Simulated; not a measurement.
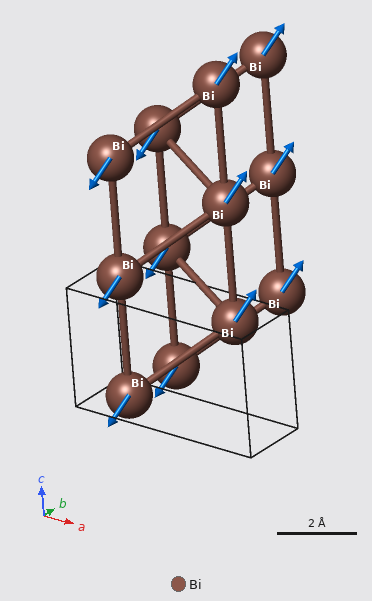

A relaxation of a crystal of Bi (set up in C2/m). The starting structure is drawn; blue arrows show the displacements (the part carried along by the change of the cell is left out), magnified 10 times.

The picture is a ball-and-stick view of the cell of the calculation, repeated 1 × 2 × 3 with one cell outlined, seen slightly off an axis.

The run lets cell and atoms move.

Computed with an electronic-structure code, Kohn-Sham DFT of a periodic cell, HSE06, built-in PAW.

The input:
```yaml
crystal:
  lattice:
    - [3.488598, -3.132578, 0.0]
    - [3.488598, 3.132578, 0.0]
    - [-1.260235, 0.0, 3.11355]
  atoms:
    - { symbol: Bi, position: [0.753061, 0.753061, 0.857382] }
    - { symbol: Bi, position: [0.246939, 0.246939, 0.142618] }
hamiltonian:
  xc: hse06
  pseudopotentials: { kind: paw }
kpoints:
  mp_grid: { grid: [3, 3, 5] }
scf:
  occupations: { method: fermi_dirac, width: 0.05 }
output:
  forces: true
  stress: true
  eigenvalues: true
relax:
  f_tol: 0.01
  max_steps: 40
  cell: { stress_tol: 0.05 }
```

**Describe the change and its energy.**

The energy falls by 47.7 meV per atom in 6 accepted moves (7 points after the start). Largest force component: 0.31 eV/Å at the start, 0.00076 eV/Å at the end. Pressure: −1.87 GPa at the start and 0.00 GPa at the end. The SCF was repeated once at an unchanged geometry on a basis and grid sized afresh for the cell, which shifted the energy by 0.1 meV per atom at most. The largest moves relative to the cell, 0.099 Å, are those of Bi atoms. Cell: a = b 4.689 → 4.647 Å (−0.9 %), c 3.359 → 3.431 Å (+2.1 %), α 106.2° → 108.6°, β 106.2° → 108.6°, γ 83.8° → 83.3°. Volume −2.2 %. Some distances before and after: Bi–Bi 3.212 → 3.021 Å, Bi–Bi 3.359 → 3.431 Å, Bi–Bi 3.281 → 3.212 Å, Bi–Bi 3.446 → 3.495 Å. Among the angles between lasting bonds that change: Bi–Bi–Bi 96.0° → 101.9°, Bi–Bi–Bi 84.0° → 78.1°, Bi–Bi–Bi 155.8° → 150.0°. The space group stays C2/m (No. 12).

Limits of the set-up: the k-point mesh may be coarse for a cell with partly filled bands.

The HSE06 cell relaxation behind this (2 atoms in its input) took 2.1 min on one NVIDIA H100 GPU, with 2 threads of AMD EPYC 7R13 (Zen 3). The host was shared with other jobs. The program was a development build.
